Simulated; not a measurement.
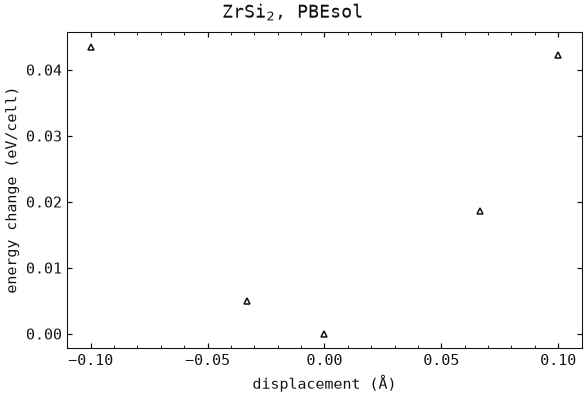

The picture above shows the energy change against displacement for ZrSi₂, space group Cmcm (No. 63).

Starting cell:
```xyz
6
Lattice="1.8371 -7.2829 0.0000 1.8371 7.2829 0.0000 0.0000 0.0000 3.6568" Properties=species:S:1:pos:R:3 pbc="T T T"
Zr    1.8371   -5.7576    2.7426
Zr    1.8371    5.7576    0.9142
Si    1.8371   -0.7860    2.7426
Si    1.8371    0.7860    0.9142
Si    1.8371    3.6381    2.7426
Si    1.8371   -3.6381    0.9142
```

Method: one atom of a crystal moved along a line, all else fixed, by plane-wave density functional theory with PAW datasets, free energies less that of the undisturbed cell; scalar-relativistic. Level: PBEsol, no spin polarisation.

- wave cutoff: 420 eV
- k mesh: 14×14×14
- occupations: Gaussian
- smearing width: 0.15 eV
- k shift: (0, 0, 0) (mesh steps)
- start: relaxed
- moved atom: 5
- direction: (0, 1, 0) (Cartesian unit vector)

**Is the starting structure at a minimum along this coordinate?**

Yes: the energy rises on both sides of the starting structure, which is therefore a minimum along this path.

Cost: 5 of the runs behind this (PBEsol single point; inputs of 6 atoms) took 68 s to 1.9 min of wall time each (median 83 s), on one thread of Intel Xeon at 2.7 GHz. Launch command: `dft run input.yaml --threads 1 --pin off --max-ram 2560MiB --backend cpu --events-out ev --progress --plain --runs-dir out`. The hosts were shared, and the program was a development build.
